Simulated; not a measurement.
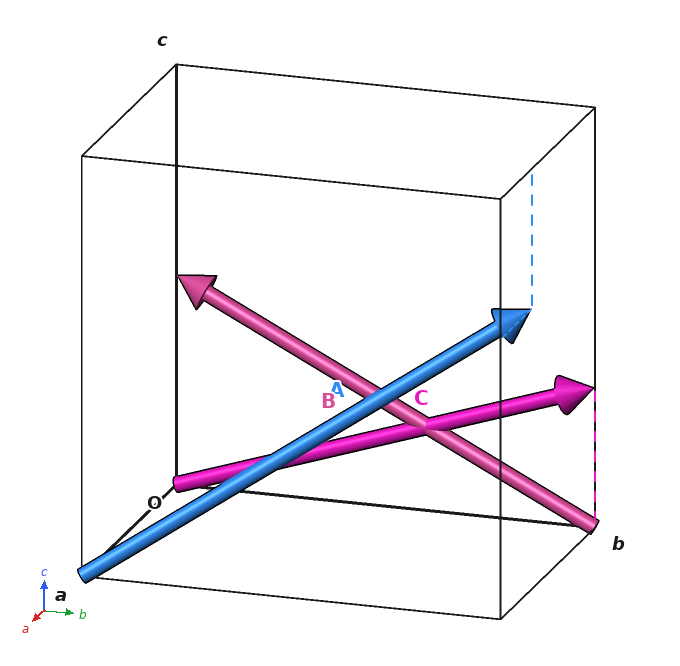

For BaTiO3, a calculation's input that goes back to an entry of the Crystallography Open Database (an earlier step may have relaxed or displaced it): each arrow starts at a corner of the unit cell and ends on its surface; where a tip isn't a corner, dashed lines run from it parallel to the axes. The drawing is computed from the coordinates (standard cell, symmetry found to 0.002 Å).

a = 3.963 Å, b = 5.715 Å, c = 5.748 Å, α = 90.00°, β = 90.00°, γ = 90.00°.

> Which lattice directions are drawn?

Arrow A runs from (1, 0, 0) to (2/3, 1, 2/3), so [−1 3 2]; Arrow B runs from (0, 1, 0) to (0, 0, 1/2), so [0 −2 1]; Arrow C runs from (0, 0, 0) to (0, 1, 1/3), so [0 3 1].

> How long is the vector ua + vb + wc in each case, and what angles do the directions make?

A 21.021 Å; B 12.795 Å; C 18.084 Å. A–B: 118.9°. A–C: 18.7°. B–C: 134.8°.

Time and hardware: the HSE06 single point behind this (5 atoms in its input) took 48 s of wall time on 4 threads (processor not recorded). The program was a development build.
